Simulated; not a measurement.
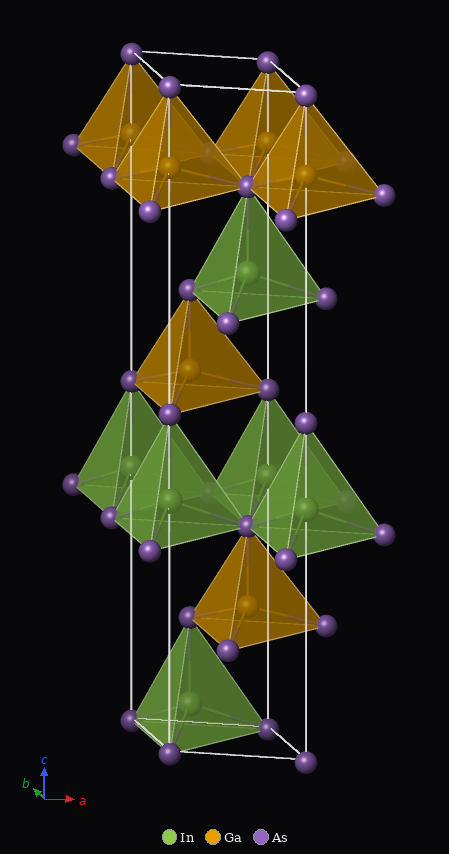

Shown here is a polyhedral view of the crystal, taken slightly off an axis. The conventional unit cell is drawn as a box. Some atoms of the next cells are drawn as well.

The composition is InGaAs2.

### To which atoms is each Ga bonded?

Each Ga has four As in a tetrahedral arrangement.

### What kind of network do the bonds form?

The bonds build a three-dimensional framework.

### State the type of polyhedra and their mode of sharing.

The polyhedra are GaAs4 tetrahedra and InAs4 tetrahedra; they share corners.

The cell started as a structure listed in the Materials Project. Earlier steps of the study, as a rule a relaxation of our own, may have changed the cell and positions, so they can lie some per cent off the listed ones. The program was used for an electronic-structure calculation on it.

A run of the r2SCAN single point behind this (4 atoms in its input) needed 3 min (wall time) on one thread of Arm Neoverse V2, with a peak memory of 1.5 GiB. The host was shared, so the time is rough. The program was a development build.
